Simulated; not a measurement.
# Sr3AsN: properties at the relaxed cell

Aim: for Sr3AsN, repeat the electronic structure at other levels of theory.

Method: DFT PBE, scalar-relativistic, plane waves, PAW.

2 further runs of the same task are left out: 1 that didn't finish, 1 set aside as unsound or not needed.

## 1. Starting point

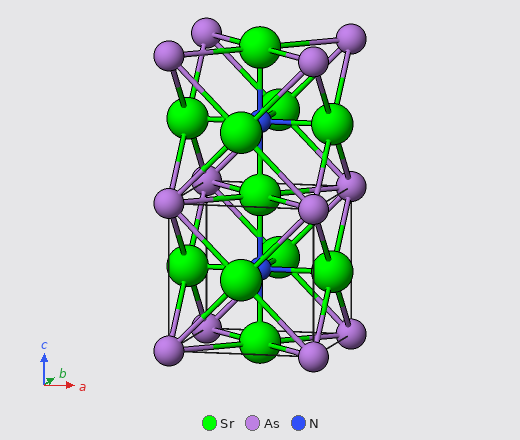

The starting structure, seen slightly off an axis (strontium green, arsenic purple, nitrogen blue). 1×1×2 cells are drawn. Atoms on the faces are drawn again on the opposite ones.

Structure file:

```
Sr As N
1.0
     5.11315    0.00000    0.00000
     0.00000    5.11315    0.00000
     0.00000    0.00000    5.11315
Sr As N
3 1 1
Direct
  0.00000 0.50000 0.50000
  0.50000 0.00000 0.50000
  0.50000 0.50000 0.00000
  0.00000 0.00000 0.00000
  0.50000 0.50000 0.50000
```

It goes back to an entry of the Materials Project, which need not be the stable form.

It is the result of an earlier relaxation at this level (volume 26.74 Å³/atom; gap on the mesh: 0.45 eV).

## 2. Level of theory: r2SCAN

input.yaml reads:

```yaml
crystal:
  lattice:
    - [5.113152863, 0.0, 0.0]
    - [0.0, 5.113152863, 0.0]
    - [0.0, 0.0, 5.113152863]
  atoms:
    - { symbol: Sr, position: [0.0, 0.5, 0.5] }
    - { symbol: Sr, position: [0.5, 0.0, 0.5] }
    - { symbol: Sr, position: [0.5, 0.5, 0.0] }
    - { symbol: As, position: [0.0, 0.0, 0.0] }
    - { symbol: "N", position: [0.5, 0.5, 0.5] }
basis:
  ecutwfc: 500
kpoints:
  mp_grid: { grid: [8, 8, 8] }
  band_path:
    path:
      - [[0.0, 0.0, 0.0], [0.0, 0.5, 0.0], [0.5, 0.5, 0.0], [0.0, 0.0, 0.0], [0.5, 0.5, 0.5], [0.0, 0.5, 0.0]]
      - [[0.5, 0.5, 0.5], [0.5, 0.5, 0.0]]
    npoints: 14
hamiltonian:
  xc: r2scan
scf:
  occupations: { method: gaussian, width: 0.02 }
  n_extra_bands: 12
output:
  forces: true
  stress: true
  eigenvalues: true
  populations: true
  dos: { projected: true, de: 0.02, nscf_kmesh: { grid: [12, 12, 12] } }
  bader: true
  write_density: true
  write_potential: true
  elf: true
  volumetric_format: npy
```

Run with:

```console
$ dft run input.yaml --threads 1 --pin off --max-ram 2560MiB --backend cpu --events-out ev --progress --plain --runs-dir out
```

What it wrote (excerpt; [...] marks lines left out):

```text
Warning: RAYON_NUM_THREADS=1 ignored (pool sized by the plan → 1); use --threads N
scf.n_extra_bands = 12 over 25 filled bands (N_el = 50.0): the run solves 37 bands
[...]
Pseudopotentials: kind: paw
Pseudopotential: Sr, paw, valence charge 10, recommended cutoff 500 eV (meta_gga), Sr.paw
Pseudopotential: As, paw, valence charge 15, recommended cutoff 500 eV (meta_gga), As.paw
Pseudopotential: N, paw, valence charge 5, recommended cutoff 500 eV (meta_gga), N.paw
Functional definition: r2SCAN
[...]
Crystal: 5 atoms, lattice volume = 133.680 Å³
Basis set: ecut = 500 eV, 3407 PW (Γ), exchange–correlation on 160×160×160 points (64 copies of the dense FFT grid, shifted against one another)
Bands: 37, of which v1, the nominal top of the filled ones, is band 25 counted from 1 (24 counted from 0)
Symmetry: 48 space group operations
Space group: Pm-3m (ITA 221), of the structure as read, at distance tolerance 5.1e-5 Å
k-points: 35 of 512
[...]
SCF iter   1: F=—  HF=-15919.945236 eV  |F-HF|=—  |Δ(HF+E_count)|=         —  Δρ=6.53e-3  dr2=1.21e-1  dr2_τ=9.59e-2  ethr=1.77e-3  ⟨swp⟩=9.7  Hψ=7822  notcnv=0  defer=2
[...]
SCF iter   8: F=-15920.112427 eV  HF=-15920.112427 eV  |F-HF|=7.02e-8  |Δ(HF+E_count)|=   8.41e-8  Δρ=6.95e-6  dr2=9.80e-8  dr2_τ=3.00e-9  ethr=2.00e-10  ⟨swp⟩=14.8  Hψ=10256  notcnv=0
[...]
NSCF: frozen V_eff on 86 k-points
NSCF: frozen V_eff on 84 k-points
SCF converged after 8 iterations
Free energy (F): -15920.112427 eV
[...]
E sigma→0 (E₀):  -15920.112427 eV
Fermi energy:    8.548854 eV
[...]
--- Forces (eV/Å), atoms counted from 1 ---
  atom   1  Sr     0.00000000     0.00000000     0.00000000
  atom   2  Sr     0.00000000    -0.00000000     0.00000000
  atom   3  Sr    -0.00000000     0.00000000     0.00000000
  atom   4  As    -0.00000000     0.00000000    -0.00000000
  atom   5  N      0.00000000     0.00000000    -0.00000000
[...]
--- Stress (GPa, compression-positive) ---
       -0.795713       0.000000       0.000000
        0.000000      -0.795713       0.000000
        0.000000       0.000000      -0.795713
  P = ⅓ Tr σ = -0.7957 GPa (-7.957 kbar)
--- Band table (eV; the first three rows and the last of 35) ---
[...]
--- Löwdin populations: 5 sites ---
  site symbol       q [e]
     0     Sr      8.4609
     1     Sr      8.4609
     2     Sr      8.4609
     3     As     16.7410
     4      N      6.8678
  spilling = 0.020170 (of n_electrons = 50.000000)
--- Bader charges: 5 sites ---
  site symbol  charge [e]  shift [e]
     0     Sr      1.3839     0.0001
     1     Sr      1.3839     0.0001
     2     Sr      1.3839     0.0001
     3     As     -2.1066     0.0000
     4      N     -2.0451     0.0003
  estimated error of the sums over rays = 4.6e-4 e
```

Wall time 85 s (1 thread of Arm Neoverse V2, shared host); peak memory 0.74 GiB.

Site by site:

```csv
atom,Löwdin electrons,Bader charge (e),Bader volume (Å³)
Sr1,8.46,+1.38,20.5
Sr2,8.46,+1.38,20.5
Sr3,8.46,+1.38,20.5
As4,16.74,-2.11,51.9
N5,6.87,-2.05,20.3
```

The Löwdin counts miss 1.01 of the 50 electrons, which the atomic orbitals do not span, so they are no charges.

From bands.tsv, the levels nearest the gap at the path's corners, in eV from the valence-band top:

| point | band 22 | band 23 | band 24 | band 25 | band 26 | band 27 | band 28 | band 29 |
| --- | --- | --- | --- | --- | --- | --- | --- | --- |
| Γ | -0.96 | 0.00 | 0.00 | 0.00 | 0.83 | 0.83 | 1.00 | 1.81 |
| X | -1.28 | -1.28 | -0.52 | -0.52 | 2.10 | 2.29 | 2.44 | 3.49 |
| M | -1.53 | -1.53 | -1.53 | -0.81 | 3.02 | 3.54 | 3.54 | 3.68 |
| Γ | -0.96 | 0.00 | 0.00 | 0.00 | 0.83 | 0.83 | 1.00 | 1.81 |
| R | -2.40 | -1.51 | -1.51 | -1.51 | 2.56 | 2.56 | 2.56 | 3.27 |
| X | -1.28 | -1.28 | -0.52 | -0.52 | 2.10 | 2.29 | 2.44 | 3.49 |
| R | -2.40 | -1.51 | -1.51 | -1.51 | 2.56 | 2.56 | 2.56 | 3.27 |
| M | -1.53 | -1.53 | -1.53 | -0.81 | 3.02 | 3.54 | 3.54 | 3.68 |

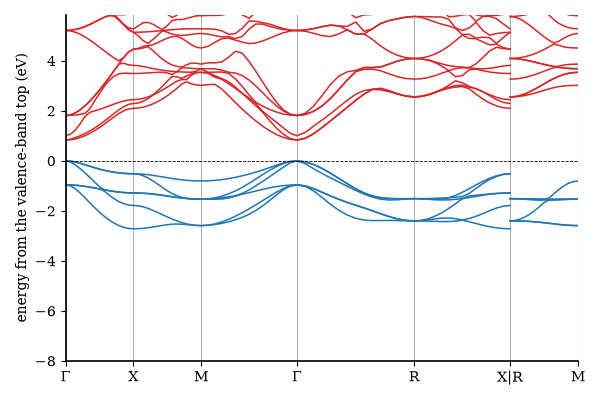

Bands along the path; filled bands blue, empty bands red. Deeper bands lie below the window drawn.

Counts of states by energy window (eV from the valence-band top), total and by projection:

```csv
from,to,total,Sr 5s,As 4p,N 2p
-8,-7,0.00,0.00,0.00,0.00
-7,-6,0.00,0.00,0.00,0.00
-6,-5,0.00,0.00,0.00,0.00
-5,-4,0.00,0.00,0.00,0.00
-4,-3,0.00,0.00,0.00,0.00
-3,-2,3.17,0.73,1.34,0.83
-2,-1,6.46,0.26,3.37,2.18
-1,0,2.37,0.02,0.14,1.88
0,1,0.02,0.01,0.00,0.00
1,2,0.92,0.33,0.03,0.01
2,3,4.63,1.05,0.15,0.13
3,4,6.00,0.61,0.15,0.14
4,5,2.94,0.34,0.10,0.04
5,6,5.57,0.59,0.23,0.08
```

A further 38 or so states lie below the table's range.

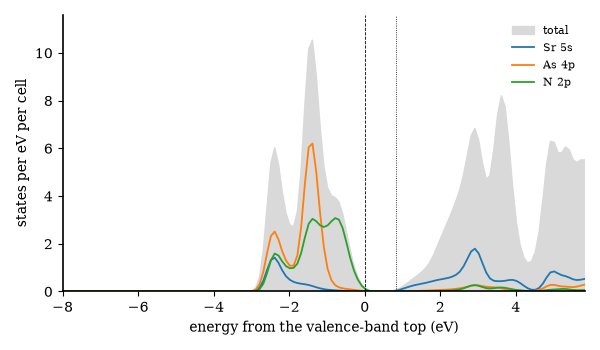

Total and projected density of states, smoothed over about 0.40 eV. The dotted line marks the lowest empty level found on the path.

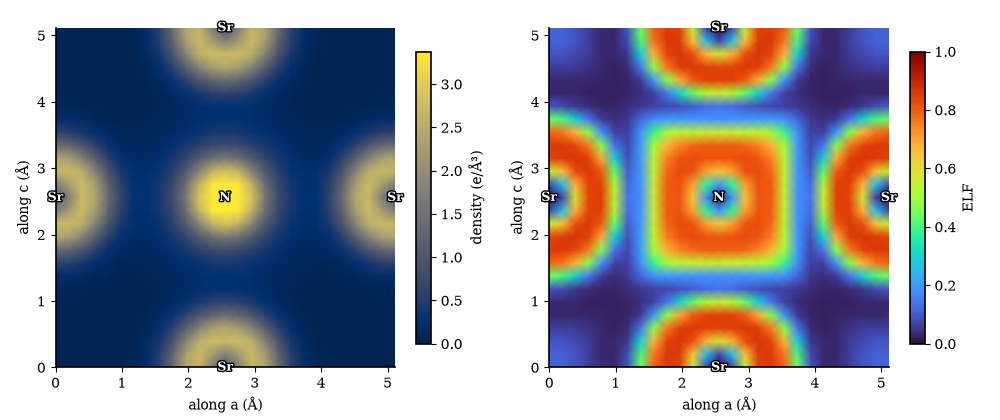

Density (left) and ELF (right) in a lattice plane of the grid's cell (edges 5.11 and 5.11 Å, at 0.500 of the third edge), which holds Sr and N. Only atoms in the plane are labelled. Both are smooth fields of the valence electrons: close to the nuclei they are not physical.

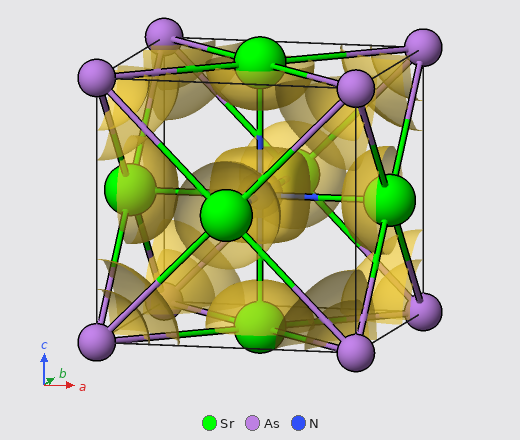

Surface of ELF = 0.70, drawn in one cell.

The highest ELF values outside the cores: 0.84 in the shell around N, 0.7 Å from N; 0.76 beside As, off the lines to its neighbours, 1.3 Å from As.

## 3. Band edges anywhere in the zone (r2SCAN)

input.yaml reads:

```yaml
crystal:
  lattice:
    - [5.113152863, 0.0, 0.0]
    - [0.0, 5.113152863, 0.0]
    - [0.0, 0.0, 5.113152863]
  atoms:
    - { symbol: Sr, position: [0.0, 0.5, 0.5] }
    - { symbol: Sr, position: [0.5, 0.0, 0.5] }
    - { symbol: Sr, position: [0.5, 0.5, 0.0] }
    - { symbol: As, position: [0.0, 0.0, 0.0] }
    - { symbol: "N", position: [0.5, 0.5, 0.5] }
basis:
  ecutwfc: 500
kpoints:
  mp_grid: { grid: [8, 8, 8] }
  band_path: { path: [VBM, CBM], npoints: 2 }
hamiltonian:
  xc: r2scan
scf:
  occupations: { method: gaussian, width: 0.02 }
output:
  forces: false
  stress: false
  eigenvalues: true
checkpoint:
  read: start.run
  write: ck
  compress: false
  write_wavefunctions: false
  write_every: 100000
```

Run with:

```console
$ dft run input.yaml --threads 1 --pin off --max-ram 2560MiB --backend cpu --events-out ev --progress --plain --runs-dir out
```

What it wrote (excerpt; [...] marks lines left out):

```text
[...]
SCF converged after 3 iterations
Free energy (F): -15920.112427 eV
[...]
E sigma→0 (E₀):  -15920.112427 eV
Fermi energy:    8.548773 eV
[...]
--- Band table (eV; the first three rows and the last of 35) ---
[...]
```

Wall time 23 s (1 thread of Arm Neoverse V2, shared host); peak memory 0.62 GiB.

start.run is the saved state of the run that this one goes on from.

## 4. Eigenvalues a small step from each edge (r2SCAN)

Changes to input.yaml since step 3:

```diff
@@ -15,3 +15,2 @@
   mp_grid: { grid: [8, 8, 8] }
-  band_path: { path: [VBM, CBM], npoints: 2 }
 hamiltonian:
@@ -24,2 +23,35 @@
   eigenvalues: true
+  eigenstates:
+    kpoints:
+      - [0.0, 0.0, 0.0]
+      - [0.016275671, 0.0, 0.0]
+      - [-0.016275671, 0.0, 0.0]
+      - [0.0, 0.016275671, 0.0]
+      - [0.0, -0.016275671, 0.0]
+      - [0.0, 0.0, 0.016275671]
+      - [0.0, 0.0, -0.016275671]
+      - [0.011508637, 0.011508637, 0.0]
+      - [-0.011508637, -0.011508637, 0.0]
+      - [0.011508637, 0.0, 0.011508637]
+      - [-0.011508637, 0.0, -0.011508637]
+      - [0.0, 0.011508637, 0.011508637]
+      - [0.0, -0.011508637, -0.011508637]
+      - [0.009396763, 0.009396763, 0.009396763]
+      - [-0.009396763, -0.009396763, -0.009396763]
+      - [0.0, 0.0, 0.0]
+      - [0.016275671, 0.0, 0.0]
+      - [-0.016275671, 0.0, 0.0]
+      - [0.0, 0.016275671, 0.0]
+      - [0.0, -0.016275671, 0.0]
+      - [0.0, 0.0, 0.016275671]
+      - [0.0, 0.0, -0.016275671]
+      - [0.011508637, 0.011508637, 0.0]
+      - [-0.011508637, -0.011508637, 0.0]
+      - [0.011508637, 0.0, 0.011508637]
+      - [-0.011508637, 0.0, -0.011508637]
+      - [0.0, 0.011508637, 0.011508637]
+      - [0.0, -0.011508637, -0.011508637]
+      - [0.009396763, 0.009396763, 0.009396763]
+      - [-0.009396763, -0.009396763, -0.009396763]
+    e_range: [-2.329847, 2.329847]
 checkpoint:
```

Run with:

```console
$ dft run input.yaml --threads 1 --pin off --max-ram 2560MiB --backend cpu --events-out ev --progress --plain --runs-dir out
```

What it wrote (excerpt; [...] marks lines left out):

```text
Warning: RAYON_NUM_THREADS=1 ignored (pool sized by the plan → 1); use --threads N
[...]
[... 5 set-up lines as earlier in the session ...]
[...]
Crystal: 5 atoms, lattice volume = 133.680 Å³
Basis set: ecut = 500 eV, 3407 PW (Γ), exchange–correlation on 160×160×160 points (64 copies of the dense FFT grid, shifted against one another)
Bands: 30, of which v1, the nominal top of the filled ones, is band 25 counted from 1 (24 counted from 0)
[... 2 set-up lines as earlier in the session ...]
k-points: 35 of 512
[...]
Stability of the state it starts from, as read at its close in the unpolarized treatment: not read negative (Ritz values of 1 − χ₀K, real part plus size of imaginary part, from 0.97 to 1.1, by its mixing steps under the symmetry group of the SCF that read it)
[...]
SCF iter   1: F=—  HF=-15920.112433 eV  |F-HF|=—  |Δ(HF+E_count)|=         —  Δρ=7.67e-6  dr2=9.37e-8  dr2_τ=5.30e-9  ethr=4.71e-7  ⟨swp⟩=3.2  Hψ=9034  notcnv=0
[...]
SCF iter   3: F=-15920.112427 eV  HF=-15920.112427 eV  |F-HF|=5.89e-10  |Δ(HF+E_count)|=  1.20e-10  Δρ=1.44e-6  dr2=2.23e-9  dr2_τ=1.91e-10  ethr=2.26e-11  ⟨swp⟩=1.0  Hψ=2623  notcnv=0
[...]
NSCF: frozen V_eff on 30 k-points
SCF converged after 3 iterations
Free energy (F): -15920.112427 eV
[...]
E sigma→0 (E₀):  -15920.112427 eV
Fermi energy:    8.548773 eV
[...]
--- Band table (eV; the first three rows and the last of 35) ---
[...]
```

Wall time 21 s (1 thread of Arm Neoverse V2, shared host); peak memory 0.62 GiB.

The search puts the valence top at k = (0.000, 0.000, 0.000) and the conduction bottom at (0.000, 0.000, 0.000), 0.83 eV apart.

Curvature masses (electron masses; step 0.02 1/Å; n/a where the band is flat or the point is no extremum):

```csv
carrier,band,x,y,z,[110],[101],[011],[111]
hole,25,0.59,0.59,0.59,0.59,0.59,0.59,0.52
hole,24,0.59,0.59,0.59,0.49,0.49,0.49,0.52
hole,23,0.15,0.15,0.15,0.16,0.16,0.16,0.16
electron,26,0.67,0.67,0.67,0.41,0.41,0.41,0.29
electron,27,0.19,0.19,0.19,0.23,0.23,0.23,0.29
```

Spin-orbit coupling is left out. With atoms this heavy it splits and remixes the bands at the edges, so these masses, of holes above all, would change.

## 5. Level of theory: PBE with spin-orbit coupling

input.yaml reads:

```yaml
crystal:
  lattice:
    - [5.113152863, 0.0, 0.0]
    - [0.0, 5.113152863, 0.0]
    - [0.0, 0.0, 5.113152863]
  atoms:
    - { symbol: Sr, position: [0.0, 0.5, 0.5] }
    - { symbol: Sr, position: [0.5, 0.0, 0.5] }
    - { symbol: Sr, position: [0.5, 0.5, 0.0] }
    - { symbol: As, position: [0.0, 0.0, 0.0] }
    - { symbol: "N", position: [0.5, 0.5, 0.5] }
basis:
  ecutwfc: 420
kpoints:
  mp_grid: { grid: [8, 8, 8] }
  band_path:
    path:
      - [[0.0, 0.0, 0.0], [0.0, 0.5, 0.0], [0.5, 0.5, 0.0], [0.0, 0.0, 0.0], [0.5, 0.5, 0.5], [0.0, 0.5, 0.0]]
      - [[0.5, 0.5, 0.5], [0.5, 0.5, 0.0]]
    npoints: 10
hamiltonian:
  xc: pbe
scf:
  occupations: { method: gaussian, width: 0.02 }
output:
  forces: true
  stress: true
  eigenvalues: true
  populations: true
  dos: { projected: true, de: 0.02 }
  bader: false
  write_density: true
  write_potential: true
  elf: true
  volumetric_format: npy
magnetization:
  noncollinear: true
  spin_orbit: true
```

Run with:

```console
$ dft run input.yaml --threads 1 --pin off --max-ram 2560MiB --backend cpu --events-out ev --progress --plain --runs-dir out
```

What it wrote (excerpt; [...] marks lines left out):

```text
Warning: RAYON_NUM_THREADS=1 ignored (pool sized by the plan → 1); use --threads N
[...]
Pseudopotentials: kind: paw_fr
Pseudopotential: Sr, paw_fr, valence charge 10, recommended cutoff 420 eV (normal), Sr.paw#standard-fr
Pseudopotential: As, paw_fr, valence charge 15, recommended cutoff 420 eV (normal), As.paw#standard-fr
Pseudopotential: N, paw_fr, valence charge 5, recommended cutoff 420 eV (normal), N.paw#standard-fr
Functional definition: PBE
[...]
non-collinear run that drives no moment, with spin-orbit: no starting moment large enough to seed its density (crystal.atoms[].spin), no starting occupations that ask for one, no magnetisation constraint and no magnetic field, so the semilocal B_xc is pinned to zero
Crystal: 5 atoms, lattice volume = 133.680 Å³
Basis set: ecut = 420 eV, 2601 PW (Γ), exchange–correlation on 72×72×72 points (8 copies of the dense FFT grid, shifted against one another)
[...]
  site 4: m = (+0.0000, +0.0000, +0.0000) μB, |m| = 0.0000 μB  (R = 1.05 Å)
Free energy (F): -15879.126033 eV
[...]
E sigma→0 (E₀):  -15879.126033 eV
Fermi energy:    8.467423 eV
[...]
--- Forces (eV/Å), atoms counted from 1 ---
  atom   1  Sr     0.00000000    -0.00000000     0.00000000
  atom   2  Sr     0.00000000    -0.00000000     0.00000000
  atom   3  Sr     0.00000000    -0.00000000     0.00000000
  atom   4  As    -0.00000000    -0.00000000     0.00000000
  atom   5  N      0.00000000     0.00000000     0.00000000
[...]
--- Stress (GPa, compression-positive) ---
       -0.000711      -0.000000       0.000000
       -0.000000      -0.000711       0.000000
        0.000000       0.000000      -0.000711
  P = ⅓ Tr σ = -0.0007 GPa (-0.007 kbar)
--- Band table (eV; the first three rows and the last of 35) ---
[...]
--- Löwdin populations: 5 sites ---
  site symbol       q [e]
     0     Sr      8.4941
     1     Sr      8.4941
     2     Sr      8.4941
     3     As     16.6489
     4      N      6.8116
  spilling = 0.021142 (of n_electrons = 50.000000)
```

It took 2.1 min on 1 thread of Arm Neoverse V2, shared host; peak memory 0.92 GiB.

Site by site:

```csv
atom,Löwdin electrons
Sr1,8.49
Sr2,8.49
Sr3,8.49
As4,16.65
N5,6.81
```

The Löwdin counts miss 1.06 of the 50 electrons, which the atomic orbitals do not span, so they are no charges.

From bands.tsv, the levels nearest the gap at the path's corners, in eV from the valence-band top:

```
point  band 47  band 48  band 49  band 50  band 51  band 52  band 53  band 54
    Γ     0.00     0.00     0.00     0.00     0.43     0.43     0.48     0.48
    X    -0.57    -0.57    -0.52    -0.52     1.75     1.75     1.79     1.79
    M    -1.45    -1.45    -0.84    -0.84     2.51     2.51     3.11     3.11
    Γ     0.00     0.00     0.00     0.00     0.43     0.43     0.48     0.48
    R    -1.41    -1.41    -1.41    -1.41     2.11     2.11     2.13     2.13
    X    -0.57    -0.57    -0.52    -0.52     1.75     1.75     1.79     1.79
    R    -1.41    -1.41    -1.41    -1.41     2.11     2.11     2.13     2.13
    M    -1.45    -1.45    -0.84    -0.84     2.51     2.51     3.11     3.11
```

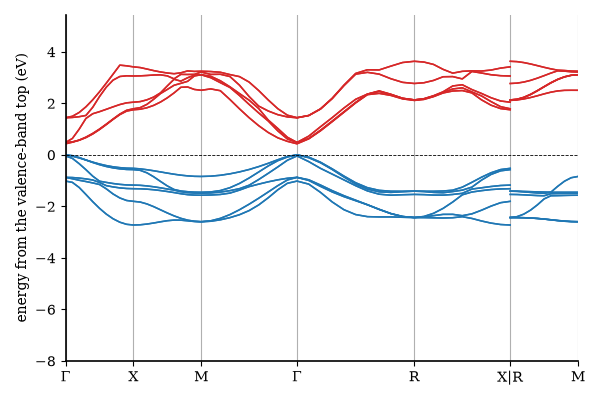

Bands along the path; filled bands blue, empty bands red. Deeper bands lie below the window drawn.

States per cell in windows of 1 eV, from dos.tsv and pdos.tsv (zero at the valence-band top):

```csv
from,to,total,Sr 5s,As 4p,N 2p
-8,-7,0.00,0.00,0.00,0.00
-7,-6,0.00,0.00,0.00,0.00
-6,-5,0.00,0.00,0.00,0.00
-5,-4,0.00,0.00,0.00,0.00
-4,-3,0.00,0.00,0.00,0.00
-3,-2,3.19,0.79,1.26,0.85
-2,-1,6.42,0.30,3.28,2.16
-1,0,2.39,0.03,0.21,1.82
0,1,0.13,0.07,0.00,0.00
```

The solved bands begin to run out at 1.4 eV, so nothing above is shown.

Below -8 eV lie 38 or so more states.

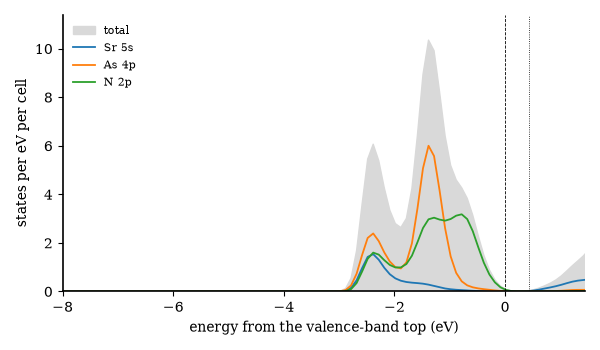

Total and projected density of states, smoothed over about 0.40 eV. The dotted line marks the lowest empty level found on the path.

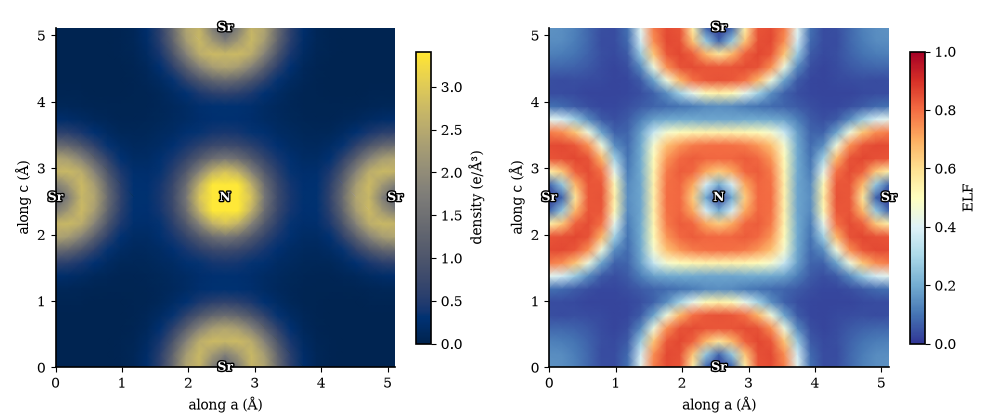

Density (left) and ELF (right) in a lattice plane of the grid's cell (edges 5.11 and 5.11 Å, at 0.500 of the third edge), which holds Sr and N. Only atoms in the plane are labelled. Both are smooth fields of the valence electrons: close to the nuclei they are not physical.

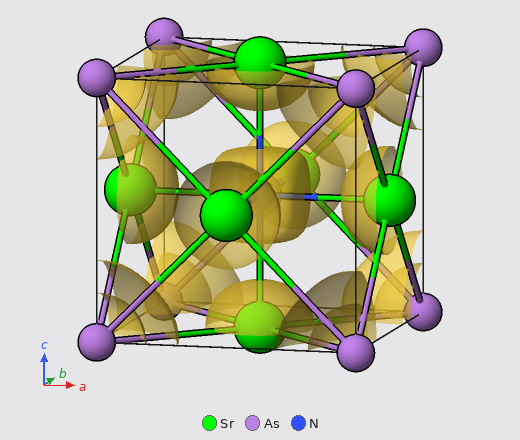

Surface of ELF = 0.68, drawn in one cell.

The highest ELF values outside the cores: 0.84 in the shell around N, 0.7 Å from N; 0.74 beside As, off the lines to its neighbours, 1.3 Å from As.

[end of part 1 of 2]
